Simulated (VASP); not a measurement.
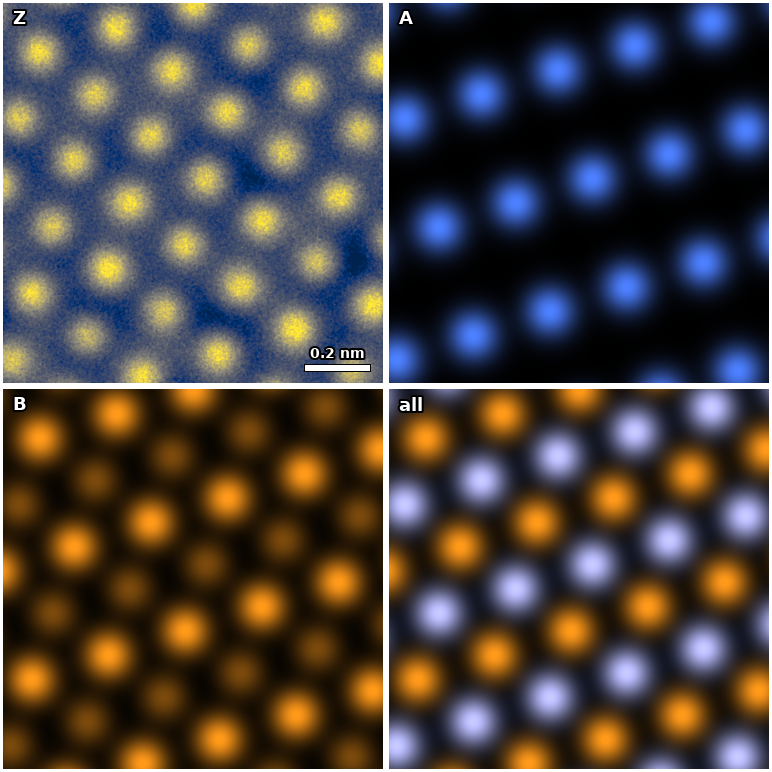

MnNi3 (Pm-3m, No. 221) along [110]. Panel Z: The image is simulated as a sum over atoms of Z^1.7, blurred by a 1.02 Å probe (no channelling). The probe carries 15 % of its weight in a tail 2.5 times as wide. The display is stretched by a gamma of 0.8; percentages refer to the linear signal. Shot noise and the speckle of an amorphous layer were added. The other panels are simulated element maps (the number of atoms of one element along the beam, blurred by 1.3 Å; each on its own scale, no channelling); the last overlays them. Model: an entry of the Crystallography Open Database, as set up for an electronic-structure calculation.

```cif
data_structure
_symmetry_space_group_name_H-M 'Pm-3m'
_symmetry_Int_Tables_number 221
_cell_length_a 3.5930
_cell_length_b 3.5930
_cell_length_c 3.5930
_cell_angle_alpha 90.000
_cell_angle_beta 90.000
_cell_angle_gamma 90.000
_cell_volume 46.38
loop_
_atom_site_label
_atom_site_type_symbol
_atom_site_symmetry_multiplicity
_atom_site_Wyckoff_symbol
_atom_site_fract_x
_atom_site_fract_y
_atom_site_fract_z
_atom_site_occupancy
Ni1 Ni 3 c 0.50000 0.50000 0.00000 1
Mn1 Mn 1 a 0.00000 0.00000 0.00000 1
```

Q: Which element does each lettered map show?

A: Mn, B: Ni. The projected cell (2.54 × 3.59 Å, 90°) holds 2 columns: 1 of Ni + Mn and 1 of Ni. Columns shared by several elements: Ni + Mn.

The PBE single point behind this (4 atoms in its input) took 70 s (wall time) on one MPI rank of Intel Xeon Platinum 8259CL (Skylake/Cascade Lake). Command: `mpirun -np 1 vasp_std > vasp.out`. The host was shared with other jobs, which can slow a run.
